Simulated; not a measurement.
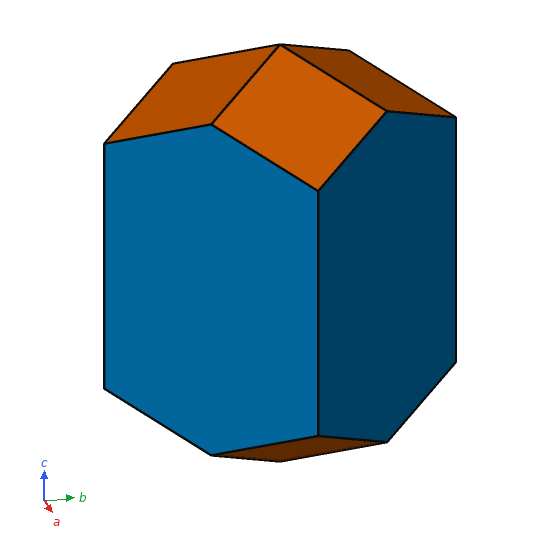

BFDH (Bravais–Friedel–Donnay–Harker) growth shape, computed from the cell and space group alone: each face lies at a distance from the centre proportional to 1/d(hkl), with d taken for the first order that the space group does not extinguish. It ignores bonding, solvent and kinetics. Faces of one form share a colour. Cell of Ta3Si: space group P4_2/n (No. 86), a = 10.218 Å, b = 10.218 Å, c = 5.211 Å, α = 90.00°, β = 90.00°, γ = 90.00°. Origin: coordinates from a relaxation with DFT PBE, scalar-relativistic, plane waves, PAW. Forms under 0.4 % of the area are left out.

> Which form is which colour?

blue: {110} (d = 7.23 Å, 68 % of the area); orange: {101} (d = 4.64 Å, 32 % of the area).

Time and hardware: the PBE cell relaxation behind this (32 atoms in its input) needed 5.4 min on 4 threads of Intel Xeon 6975P-C (Granite Rapids), with a peak memory of 3.9 GiB. The host was shared, so the time is rough. The program was a development build.
